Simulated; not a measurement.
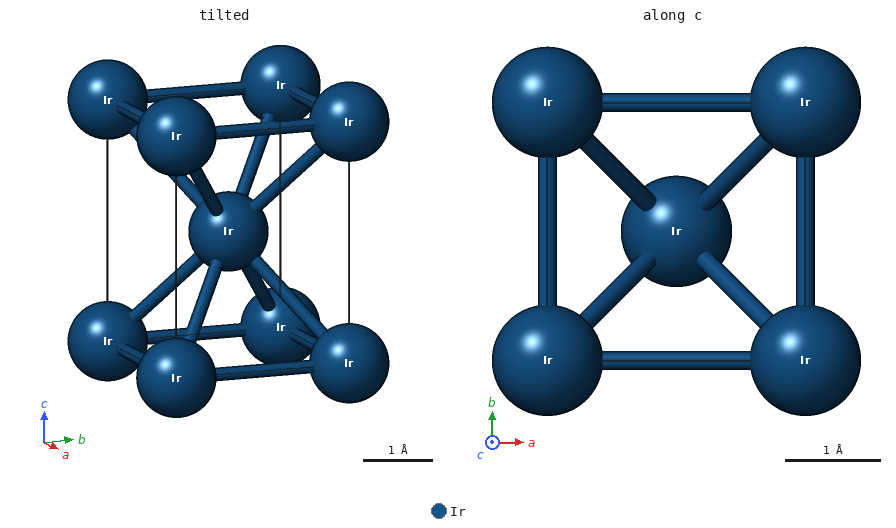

The structure above is drawn in ball-and-stick style and viewed slightly off an axis and along the c axis. The parallelepiped is the conventional unit cell. Cell: a = 2.715 Å, b = 2.715 Å, c = 3.609 Å, α = 90.00°, β = 90.00°, γ = 90.00°.

Describe the arrangement of the atoms.

The element is iridium. Its lattice is body-centred tetragonal, its space group I4/mmm (No. 139). The cell holds two atoms. Each Ir has twelve Ir in a cuboctahedral arrangement at about 2.6 to 2.7 Å. The bonds build a three-dimensional framework.

Origin of the cell: a structure as deposited in the Crystallography Open Database. The cell was then strained or its atoms displaced on purpose. The program was used for an electronic-structure calculation on it.

At this level of theory the run's own cell isn't at rest (compressed, at 38 GPa), so its distances can differ from those at equilibrium, the more so the softer the solid.

Run time: the PBE single point behind this took 8.2 s on one thread of Arm Neoverse V1, with a peak memory of 0.4 GiB. The host was shared with other jobs. The program was a development build.
